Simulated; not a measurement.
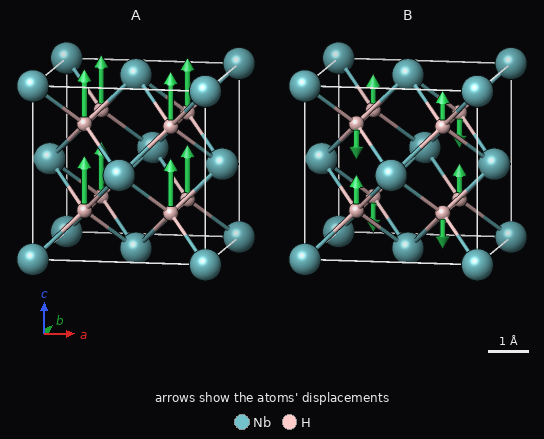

Modes of solid NbH2, space group Fm-3m (No. 225), at the zone centre (one member of each degenerate set). Displacements are drawn as green arrows; their common scale and sign are arbitrary. A ball-and-stick model of the conventional cell (4 times the calculation's cell), seen from a free direction. Lengths and directions refer to the drawn axes.

Method: DFT LDA, scalar-relativistic, plane waves, PAW.

The frequencies depend somewhat on the k-mesh and the smearing.

**Which are infrared-active and which Raman-active?**

A is T₁u, infrared-active by symmetry (1132 cm⁻¹). B is T₂g, Raman-active by symmetry (1313 cm⁻¹). The crystal has a centre of inversion, so no mode is both. In a metal the free carriers screen the infrared response.

Run time: a run of the LDA phonon calculation behind this took 25 s on one thread of Arm Neoverse V1, with a peak memory of 0.53 GiB. The host was shared, and the program was a development build.
